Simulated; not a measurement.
B2Ru

Input

```
crystal:
  lattice:
    - [0.0, 4.0940329742, 3.2883556574]
    - [1.9874825976, 0.0, 3.2883556574]
    - [1.9874825976, 4.0940329742, 0.0]
  atoms:
    - { symbol: B, position: [0.1320244809, 0.3679755191, 0.1320244809] }
    - { symbol: B, position: [0.3679755191, 0.1320244809, 0.3679755191] }
    - { symbol: B, position: [0.1179755191, 0.8820244809, 0.1179755191] }
    - { symbol: B, position: [0.8820244809, 0.1179755191, 0.8820244809] }
    - { symbol: Ru, position: [0.75, 0.75, 0.75] }
    - { symbol: Ru, position: [0.5, 0.5, 0.5] }
basis:
  ecutwfc: 500
kpoints:
  mp_grid: { grid: [12, 12, 12] }
hamiltonian:
  xc: r2scan
scf:
  occupations: { method: gaussian, width: 0.1 }
output:
  forces: true
  stress: true
  eigenvalues: true
  write_density: true
  write_potential: true
  elf: true
  volumetric_format: npy
relax:
  adjacent_minimum: "off"
  f_tol: 0.01
  max_steps: 60
  cell: { stress_tol: 0.1 }
```

Launched as:

```sh
dft run input.yaml --threads 1 --pin off --max-ram 2560MiB --backend cpu --events-out ev --progress --plain --runs-dir out
```

Below, planes, directions and counts refer to the conventional cell (a = 3.97 Å, b = 6.57 Å, c = 8.20 Å, α = 90.00°, β = 90.00°, γ = 90.00°).

Space group Fddd; computed without spin polarisation.

The calculation used DFT r2SCAN, scalar-relativistic, plane waves, PAW.

Question: Predict the valence pseudo-density and electron localisation function between the atoms.

Answer: B–B (1.93 Å): ρ is about 0.57 e/Å³ halfway; the ELF peaks at about 0.70 between the atoms.
B–Ru (2.20 Å): ρ is about 0.68 e/Å³ halfway, with its minimum of 0.61 e/Å³ about 0.9 Å from B; the ELF peaks at about 0.75 in the valence shell of B, 0.7 Å from its nucleus, and is about 0.40 at the midpoint.

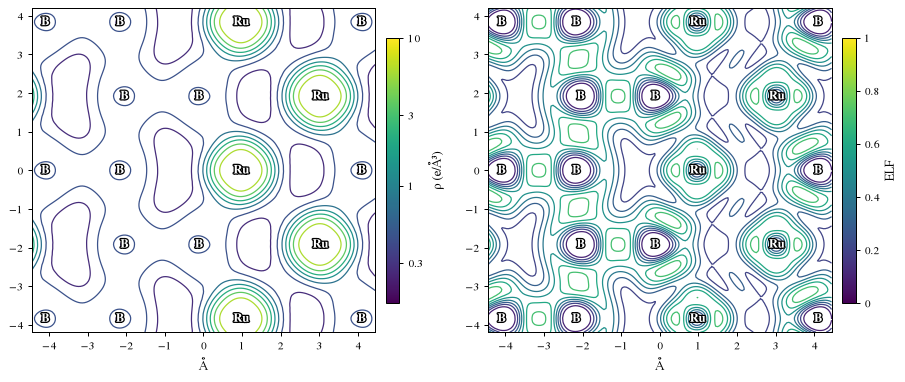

Computed valence pseudo-density and electron localisation function on the (11̄0) plane of the conventional cell, in this order. 

Cost: the r2SCAN cell relaxation behind this (6 atoms in its input) needed 2.5 min of wall time on one thread of virtual AMD Turin (Zen 5), with a peak memory of 0.91 GiB. The host was shared with other jobs. The program was a development build.
